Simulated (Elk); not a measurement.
Density-of-states calculation of ZrS

- system: ZrS (Fm-3m, 2 atoms in the cell)
- method: DFT, LDA (Perdew-Wang), all-electron APW+lo, core hole, Dirac cores, scalar-relativistic bands, no spin polarisation (Elk 11.2.3 (patched build))

The structure derives from an entry of the Crystallography Open Database. It belongs to a series of runs on one base structure; here: hole of 0.5 electron in 3d5/2 of atom 1 (Zr).

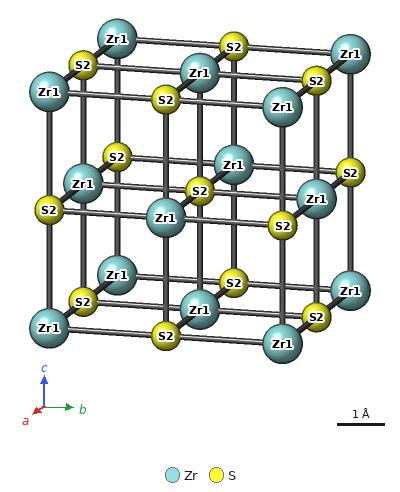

**Figure 1.** The structure as given in the input (ball-and-stick view of the cell 4 times as large as that of the calculation, set on its symmetry axes, seen slightly off an axis; atoms are numbered from 1 in the order of the input).

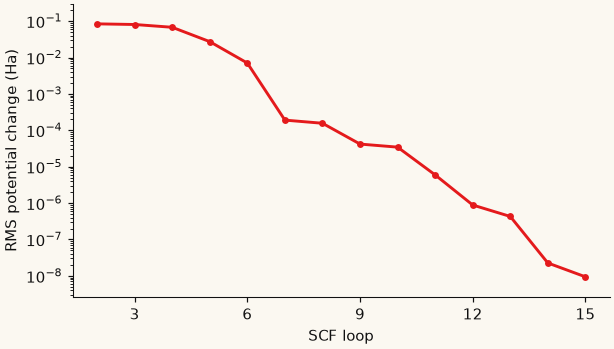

**Figure 2.** Convergence of the self-consistent field: RMS potential change against the SCF loop. The residual falls at every step.

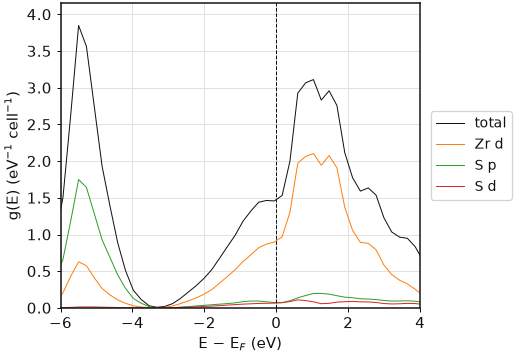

**Figure 3.** Density of states (resolved by atom and angular momentum inside the muffin-tin spheres), with energies from the Fermi level.

These pictures come from the run below.

The input (elk.in):
```
tasks
  0
  10

xctype
  3

rgkmax
  7.0

gmaxvr
  12.0

lmaxapw
  8

lmaxo
  6

lmaxi
  3

nrmtscf
  1.5

nempty
  10

epspot
  1e-06

epsengy
  1e-05

maxscl
  120

lradstp
  4

swidth
  0.001

sppath
  './'

avec
  0.00000000000 4.96053107714 4.96053107714
  4.96053107714 0.00000000000 4.96053107714
  4.96053107714 4.96053107714 0.00000000000

atoms
  2
  'Zr_h1.in'
  1
  0.000000000000 0.000000000000 0.000000000000   0.000 0.000 0.000
  'S.in'
  1
  0.500000000000 0.500000000000 0.500000000000   0.000 0.000 0.000

ngridk
  7 7 7

wplot
  150 100 1
  -0.45 0.75
```

Launch command:
```bash
OMP_NUM_THREADS=1 elk
```

Standard output:
```
┌─────────────────────────────────┐
│ Elk code version 11.2.3 started │
└─────────────────────────────────┘

┌──────────────────┐
│ Current task : 0 │
└──────────────────┘

┌───────────────────┐
│ Current task : 10 │
└───────────────────┘

Info(writedos):
 Total density of states written to TDOS.OUT

 Partial density of states written to PDOS_Sss_Aaaaa.OUT
 for all species and atoms

 Spin-quantisation axis :    0.000000000       0.000000000       1.000000000

 Eigenvalues of a random matrix symmetrised with the site
 symmetries in the Yₗₘ basis written to ELMIREP.OUT for all
 species and atoms. Degenerate eigenvalues correspond to
 irreducible representations of each site symmetry group

 Interstitial density of states written to IDOS.OUT

 Fermi energy is at zero in plots

 DOS units are states/Hartree/unit cell

┌──────────────────┐
│ Elk code stopped │
└──────────────────┘
```

INFO.OUT (set-up, first and last loops):
```
┌─────────────────────────┐
│ Elk code version 11.2.3 │
└─────────────────────────┘

All units are atomic (Hartree, Bohr, etc.)

┌─────────────────────────────────────────────────┐
│ Ground-state run starting from atomic densities │
└─────────────────────────────────────────────────┘

Lattice vectors :
   0.000000000       4.960531077       4.960531077
   4.960531077       0.000000000       4.960531077
   4.960531077       4.960531077       0.000000000

Reciprocal lattice vectors :
 -0.6333178050      0.6333178050      0.6333178050
  0.6333178050     -0.6333178050      0.6333178050
  0.6333178050      0.6333178050     -0.6333178050

Unit cell volume      :    244.1262725
Brillouin zone volume :    1.016073407

Muffin-tin inner radius fraction :   0.1000000000E-01

Nuclei treated as point charges

Species : 1 (Zr_h1)
 parameters loaded from : Zr_h1.in
 name : zirconium
 nuclear charge    :   -40.00000000
 electronic charge :    40.00000000
 atomic mass :    166291.1793
 muffin-tin radius :    2.550000000
 number of radial points in muffin-tin :    897
 inner part over the whole radius :   0.9470896904E-02
 number on inner part of muffin-tin    :    641
 approximate nuclear radius :   0.8202877663E-04
 number of mesh points to nuclear radius :    329
 atomic positions (lattice), magnetic fields (Cartesian) :
  1 :   0.00000000  0.00000000  0.00000000    0.00000000  0.00000000  0.00000000

Species : 2 (S)
 parameters loaded from : S.in
 name : sulphur
 nuclear charge    :   -16.00000000
 electronic charge :    16.00000000
 atomic mass :    58450.91931
 muffin-tin radius :    2.150000000
 number of radial points in muffin-tin :    597
 inner part over the whole radius :   0.9752664980E-02
 number on inner part of muffin-tin    :    421
 approximate nuclear radius :   0.6195814986E-04
 number of mesh points to nuclear radius :    200
 atomic positions (lattice), magnetic fields (Cartesian) :
  1 :   0.50000000  0.50000000  0.50000000    0.00000000  0.00000000  0.00000000

Total number of atoms per unit cell :    2
Total muffin-tin volume :    111.0856690
 ratio of muffin-tin to unit cell volume :   0.4550336508

Spin treatment :
 spin-unpolarised

Number of Bravais lattice symmetries :   48
Number of crystal symmetries         :   48
Crystal has inversion symmetry
Real symmetric eigensolver will be used

k-point grid :      7     7     7
k-point offset :    0.000000000       0.000000000       0.000000000
k-point set is reduced with full crystal symmetry group
Total number of k-points :       20

Muffin-tin radius times maximum |G+k| :    7.000000000
 using average radius
Maximum |G+k| for APW functions       :    2.978723404
Maximum (1/2)|G+k|²                   :    4.436396560
Maximum |G| for potential and density :    12.00000000
Constant for pseudocharge density :    8
 order of it for each species :   15  15
 order of it for pair densities of each species (exact exchange by exxq0 0: 15) :   12   7
Radial integration step length :    4

G-vector grid sizes :     27    27    27
Number of G-vectors :     7119

Maximum angular momentum used for
 APW functions            :    8
 outer part of muffin-tin :    6
 inner part of muffin-tin :    3

Total nuclear charge    :   -56.00000000
Total core charge       :    37.50000000
Total valence charge    :    18.50000000
Total excess charge     :    0.000000000
Total electronic charge :    56.00000000

Effective Wigner radius, rₛ :    1.013396254

Number of empty states         :     20
Total number of valence states :     30
Total number of core states    :     38

Third-order local-orbitals added for an l without core states : T
Total number of local-orbitals :     28

Exchange-correlation functional :      3     0     0
 Perdew-Wang/Ceperley-Alder, Phys. Rev. B 45, 13244 (1992)
 gradient requirement :    0
 local density approximation (LDA)

Smearing type :    3
 Fermi-Dirac
Smearing width :   0.1000000000E-02
Effective electronic temperature (K) :    315.7750248

Mixing type :    3
 Broyden mixing, J. Phys. A: Math. Gen. 17, L317 (1984)

Kohn-Sham potential initialised from atomic data

┌──────────────────────────────┐
│ Self-consistent loop started │
└──────────────────────────────┘

┌─────────────────┐
│ Loop number : 1 │
└─────────────────┘

Energies :
 Fermi                       :     0.24883580527542
 sum of occupied eigenvalues :     -2363.3014356734
 electron kinetic            :      4108.0613426966
 core electron kinetic       :      4021.2596040965
 Coulomb                     :     -7964.4980056789
 Coulomb potential           :     -6290.3500448610
 nuclear-nuclear             :     -499.15835371674
 electron-nuclear            :     -8651.7179585655
 Hartree                     :      1186.3783066033
 Madelung                    :     -4819.3229832484
 xc potential                :     -181.01273350902
 exchange                    :     -129.35477011737
 correlation                 :     -4.9296129503401
 electron entropic           :    -0.72379880475635E-04
 total energy                :     -3990.7211184299

Charges :
 core                        :    37.50000000
 valence                     :    18.50000000
 interstitial                :    3.614991790
 muffin-tins (core leakage)
  species : 1 (Zr_h1)
   atom 1                    :    37.74723084     (  0.1579530565E-05)
  species : 2 (S)
   atom 1                    :    14.63777737     (  0.1016776228E-03)
 total in muffin-tins        :    52.38500821
 total calculated charge     :    55.99988958
 total charge                :    56.00000000
 error                       :   0.1104176721E-03

┌─────────────────┐
│ Loop number : 2 │
└─────────────────┘

Energies :
 Fermi                       :     0.24972300999312
 sum of occupied eigenvalues :     -2363.2695341031
 electron kinetic            :      4107.9758198555
 core electron kinetic       :      4021.1900212737
 Coulomb                     :     -7964.5275473234
 Coulomb potential           :     -6290.3225590243
 nuclear-nuclear             :     -499.15835371674
 electron-nuclear            :     -8651.8057801170
 Hartree                     :      1186.4365865103
 Madelung                    :     -4819.3662678113
 xc potential                :     -180.92279493428
 exchange                    :     -129.35618690417
 correlation                 :     -4.9296452905709
 electron entropic           :    -0.72373986542830E-04
 total energy                :     -3990.8376320367

Charges :
 core                        :    37.50000000
 valence                     :    18.50000000
 interstitial                :    3.614672328
 muffin-tins (core leakage)
  species : 1 (Zr_h1)
   atom 1                    :    37.75155561     (  0.1576908982E-05)
  species : 2 (S)
   atom 1                    :    14.63377206     (  0.1016840743E-03)
 total in muffin-tins        :    52.38532767
 total calculated charge     :    55.99988988
 total charge                :    56.00000000
 error                       :   0.1101156093E-03

RMS change in Kohn-Sham potential (target) :   0.8425733557E-01 (  0.1000000000E-05)
Absolute change in total energy (target)   :   0.1165136068     (  0.1000000000E-04)

[... loops left out ...]

┌──────────────────┐
│ Loop number : 15 │
└──────────────────┘

Energies :
 Fermi                       :     0.37023670687436
 sum of occupied eigenvalues :     -2357.4014027548
 electron kinetic            :      4109.8317052011
 core electron kinetic       :      4021.6864936119
 Coulomb                     :     -7965.7125802602
 Coulomb potential           :     -6289.2577933591
 nuclear-nuclear             :     -499.15835371674
 electron-nuclear            :     -8655.3064181580
 Hartree                     :      1188.7521916145
 Madelung                    :     -4821.0836835806
 xc potential                :     -177.97531459687
 exchange                    :     -129.41930904650
 correlation                 :     -4.9312211679851
 electron entropic           :    -0.88720405492484E-04
 total energy                :     -3990.2314939940

Charges :
 core                        :    37.50000000
 valence                     :    18.50000000
 interstitial                :    3.593222551
 muffin-tins (core leakage)
  species : 1 (Zr_h1)
   atom 1                    :    37.91813806     (  0.1469997429E-05)
  species : 2 (S)
   atom 1                    :    14.48863939     (  0.9907861513E-04)
 total in muffin-tins        :    52.40677745
 total calculated charge     :    55.99990014
 total charge                :    56.00000000
 error                       :   0.9986123212E-04

RMS change in Kohn-Sham potential (target) :   0.9403362974E-08 (  0.1000000000E-05)
Absolute change in total energy (target)   :   0.6983888852E-05 (  0.1000000000E-04)

Convergence targets achieved

┌──────────────────┐
│ Loop number : 16 │
└──────────────────┘

Energies :
 Fermi                       :     0.37023670386051
 sum of occupied eigenvalues :     -2357.4014028249
 electron kinetic            :      4109.8317052975
 core electron kinetic       :      4021.6864937031
 Coulomb                     :     -7965.7125804385
 Coulomb potential           :     -6289.2577935561
 nuclear-nuclear             :     -499.15835371674
 electron-nuclear            :     -8655.3064183331
 Hartree                     :      1188.7521916114
 Madelung                    :     -4821.0836836604
 xc potential                :     -177.97531456631
 exchange                    :     -129.41930904712
 correlation                 :     -4.9312211679251
 electron entropic           :    -0.88720357530437E-04
 total energy                :     -3990.2314940764

Charges :
 core                        :    37.50000000
 valence                     :    18.50000000
 interstitial                :    3.593222548
 muffin-tins (core leakage)
  species : 1 (Zr_h1)
   atom 1                    :    37.91813806     (  0.1469997073E-05)
  species : 2 (S)
   atom 1                    :    14.48863939     (  0.9907861405E-04)
 total in muffin-tins        :    52.40677745
 total calculated charge     :    55.99990014
 total charge                :    56.00000000
 error                       :   0.9986123897E-04

┌──────────────────────────────┐
│ Self-consistent loop stopped │
└──────────────────────────────┘

Wrote STATE.OUT
```

File EVALCORE.OUT:
```
Species :    1 (Zr_h1), atom :    1
 n =  1, l =  0, k =  1 :   -653.7312271
 n =  2, l =  0, k =  1 :   -90.53334014
 n =  2, l =  1, k =  1 :   -82.93104106
 n =  2, l =  1, k =  2 :   -79.78146941
 n =  3, l =  0, k =  1 :   -14.62542807
 n =  3, l =  1, k =  1 :   -11.79606454
 n =  3, l =  1, k =  2 :   -11.28784902
 n =  3, l =  2, k =  2 :   -6.289898218
 n =  3, l =  2, k =  3 :   -6.196185842

Species :    2 (S), atom :    1
 n =  1, l =  0, k =  1 :   -87.54742188
 n =  2, l =  0, k =  1 :   -7.208820307
 n =  2, l =  1, k =  1 :   -5.244417042
 n =  2, l =  1, k =  2 :   -5.198138952
```

File LINENGY.OUT:
```
Species : 1 (Zr_h1), atom : 1
 APW functions :
  l = 0, energy derivative = 0 :   0.1500000000
  l = 1, energy derivative = 0 :   0.1500000000
  l = 2, energy derivative = 0 :   0.1500000000
  l = 3, energy derivative = 0 :   0.1500000000
  l = 4, energy derivative = 0 :   0.1500000000
  l = 5, energy derivative = 0 :   0.1500000000
  l = 6, energy derivative = 0 :   0.1500000000
  l = 7, energy derivative = 0 :   0.1500000000
  l = 8, energy derivative = 0 :   0.1500000000
 local-orbital functions :
  l.o. = 1, l = 0, energy derivative = 0 :   0.1500000000
  l.o. = 1, l = 0, energy derivative = 1 :   0.1500000000
  l.o. = 2, l = 1, energy derivative = 0 :   0.1500000000
  l.o. = 2, l = 1, energy derivative = 1 :   0.1500000000
  l.o. = 3, l = 2, energy derivative = 0 :   0.1500000000
  l.o. = 3, l = 2, energy derivative = 1 :   0.1500000000
  l.o. = 4, l = 0, energy derivative = 0 :   0.1500000000
  l.o. = 4, l = 0, energy derivative = 0 :   -1.534429840
  l.o. = 5, l = 1, energy derivative = 0 :   0.1500000000
  l.o. = 5, l = 1, energy derivative = 0 :  -0.7030380257

Species : 2 (S), atom : 1
 APW functions :
  l = 0, energy derivative = 0 :   0.1500000000
  l = 1, energy derivative = 0 :   0.1500000000
  l = 2, energy derivative = 0 :   0.1500000000
  l = 3, energy derivative = 0 :   0.1500000000
  l = 4, energy derivative = 0 :   0.1500000000
  l = 5, energy derivative = 0 :   0.1500000000
  l = 6, energy derivative = 0 :   0.1500000000
  l = 7, energy derivative = 0 :   0.1500000000
  l = 8, energy derivative = 0 :   0.1500000000
 local-orbital functions :
  l.o. = 1, l = 0, energy derivative = 0 :   0.1500000000
  l.o. = 1, l = 0, energy derivative = 1 :   0.1500000000
  l.o. = 2, l = 1, energy derivative = 0 :   0.1500000000
  l.o. = 2, l = 1, energy derivative = 1 :   0.1500000000
  l.o. = 3, l = 0, energy derivative = 0 :   0.1500000000
  l.o. = 3, l = 0, energy derivative = 0 :   0.6272328629E-01
  l.o. = 4, l = 2, energy derivative = 0 :   0.3000000000
  l.o. = 4, l = 2, energy derivative = 1 :   0.3000000000
  l.o. = 5, l = 2, energy derivative = 0 :   0.3000000000
  l.o. = 5, l = 2, energy derivative = 1 :   0.3000000000
  l.o. = 5, l = 2, energy derivative = 2 :   0.3000000000
```

Results in brief:

- outcome: converged
- space group (tolerance 0.01 Å): Fm-3m (225)
- total energy: −3990.231494 hartree
- Fermi energy: 0.370237 hartree
- hardware: 1 thread of Intel Xeon (Granite Rapids), 64 GiB of memory available, shared host
- wall time: 8.2 s
- peak memory: 0.05 GiB
